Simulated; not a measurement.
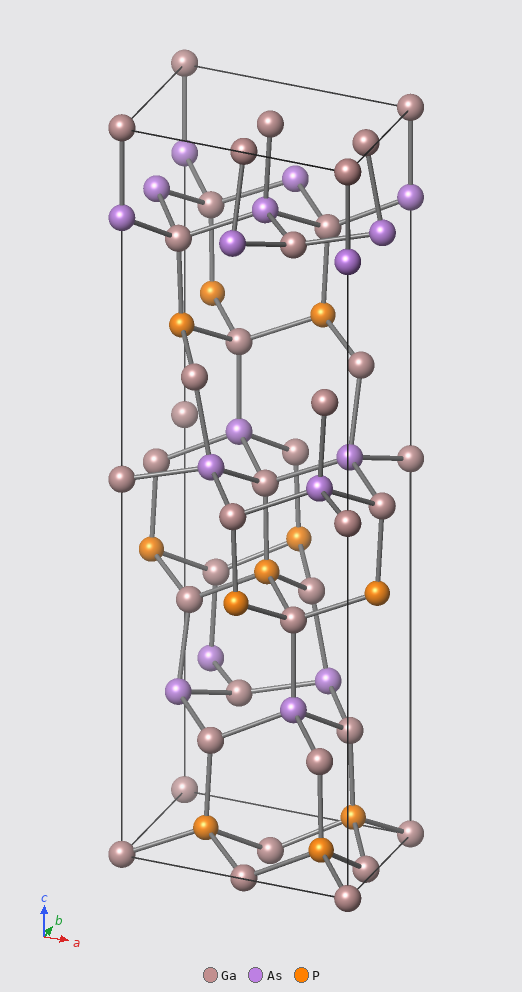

A ball-and-stick rendering, viewed slightly off an axis. The frame is the drawn cell (a repeat of the simulation cell); atoms at its boundary are shown with their periodic copies.

Connected in the drawing: As–Ga up to 3.05 Å, Ga–P up to 2.97 Å (cut-off distances).

The composition is Ga₈As₄P₃.

Q: To which atoms is each P bonded?

A: Four Ga in a distorted tetrahedral arrangement.

Q: Describe the coordination of As.

A: Each As has four Ga in a distorted tetrahedral arrangement.

Q: What is the topology of the bonding, in broad terms?

A: The bonds build a three-dimensional framework.

Origin of the cell: a structure listed in the Materials Project. Later steps of the study changed the cell or its atoms. It was run through an electronic-structure code as a DFT input.

Run time: the PBE path search behind this (15 atoms in its input) took 13 min of wall time on 4 threads of Intel Xeon Platinum 8259CL (Skylake/Cascade Lake), with a peak memory of 2.5 GiB. The host was shared, and the program was a development build.
